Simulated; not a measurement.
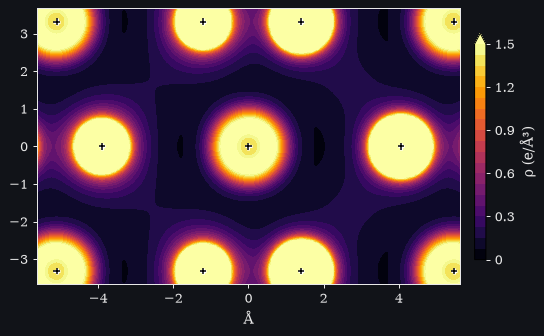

The valence pseudo-density on a plane through atoms (crosses mark nuclei in the plane).

Level of theory: DFT PBE, scalar-relativistic, plane waves, PAW.

Candidates:
A. Lu₂Mo₂C₃, a = 11.24 Å, b = 3.33 Å, c = 5.59 Å, α = 90.00°, β = 109.28°, γ = 90.00°. Space group C2/m; a cell that goes back to a database of computed crystals (as listed there, or changed since), not necessarily the ambient phase; computed without spin polarisation.
B. LaSb₂Pd₂, a = 4.70 Å, b = 4.70 Å, c = 10.57 Å, α = 90.00°, β = 90.00°, γ = 90.00°. Space group P4/nmm; a cell that goes back to a database of computed crystals (as listed there, or changed since), not necessarily the ambient phase.
C. KMgF₃, a = 4.05 Å, b = 4.05 Å, c = 4.05 Å, α = 90.00°, β = 90.00°, γ = 90.00°. Space group Pm-3m; a cell that goes back to a database of computed crystals (as listed there, or changed since), not necessarily the ambient phase.

Which candidate gave the map?

Answer. Candidate B: LaSb₂Pd₂ on the (110) plane of the conventional cell, which holds La, Pd and Sb. Sb–Pd (2.61 Å): the density is about 0.44 e/Å³ at the midpoint. La–Sb (3.53 Å): the density is about 0.12 e/Å³ at the midpoint.

Run times: 3 timed runs behind this (PBE cell relaxation; inputs of 5 to 10 atoms) took 5.6 s to 1.8 min of wall time each, on 8 threads of Arm Neoverse N1 or Arm Neoverse V1. Launch command: `dft run input.yaml --threads 8 --pin off --max-ram 14336MiB --backend cpu --events-out ev --progress --plain --runs-dir out`. The hosts were shared, and the program was a development build.
